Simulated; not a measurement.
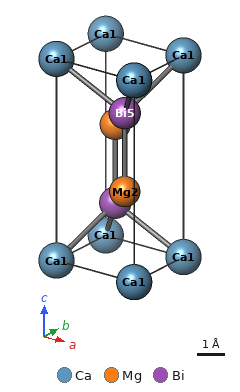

Solid CaMg₂Bi₂ (built on the database structure type), before the relaxation. A ball-and-stick model of the cell of the calculation, seen slightly off an axis.

These are results of DFT, PBEsol, plane waves, PAW, not measurements.

The input:
```yaml
crystal:
  lattice:
    - [4.7929566956, 0.0, 0.0]
    - [-2.3964783478, 4.1508222576, 0.0]
    - [0.0, 0.0, 7.7232122541]
  atoms:
    - { symbol: Ca, position: [0.0, 0.0, 0.0] }
    - { symbol: Mg, position: [0.6666666667, 0.3333333333, 0.3718795988] }
    - { symbol: Mg, position: [0.3333333333, 0.6666666667, 0.6281204012] }
    - { symbol: Bi, position: [0.3333333333, 0.6666666667, 0.239438238] }
    - { symbol: Bi, position: [0.6666666667, 0.3333333333, 0.760561762] }
kpoints:
  mp_grid: { grid: [6, 6, 4] }
hamiltonian:
  xc: pbesol
scf:
  occupations: { method: fermi_dirac, width: 0.02 }
relax:
  f_tol: 0.005
  cell: {}
```

Run as
```bash
dft run input.yaml --threads 2 --pin off --max-ram 18432MiB --backend cpu --events-out ev --progress --plain --runs-dir out
```

Q: Where does the relaxation end?

A: The energy falls by 5.7 meV per atom in 2 accepted moves (3 points after the start). The largest force component goes from 0.014 to 0.0014 eV/Å. Pressure: −1.41 GPa at the start and 0.00 GPa at the end. At 1 point the geometry stayed and the basis and grid were re-selected for the new cell (energy shift of 0.1 meV per atom at most each time). The largest moves relative to the cell, 0.019 Å, are those of Bi4 and Bi5. Bi5 goes along +c. Largest moves by element: Bi 0.019 Å, Mg 0.006 Å. Ca stays in place. Cell: a = b 4.793 → 4.736 Å (−1.2 %), c 7.723 → 7.592 Å (−1.7 %). Volume −4.0 %. Among the contacts that change: Ca1–Bi4 3.328 → 3.273 Å, Mg2–Bi4 2.950 → 2.918 Å, Mg2–Bi5 3.002 → 2.976 Å. The space group stays P-3m1 (No. 164).

The end point in the same view:

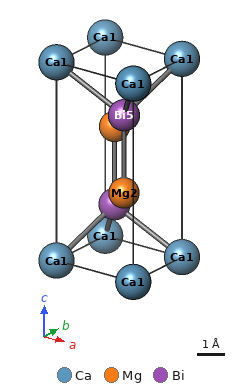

Timing: the PBEsol relaxation behind this (5 atoms in its input) took 9 s of wall time on 2 threads of AMD EPYC 7R13 (Zen 3), with a peak memory of 0.6 GiB. The host was shared, so the time is rough. The program was a development build.
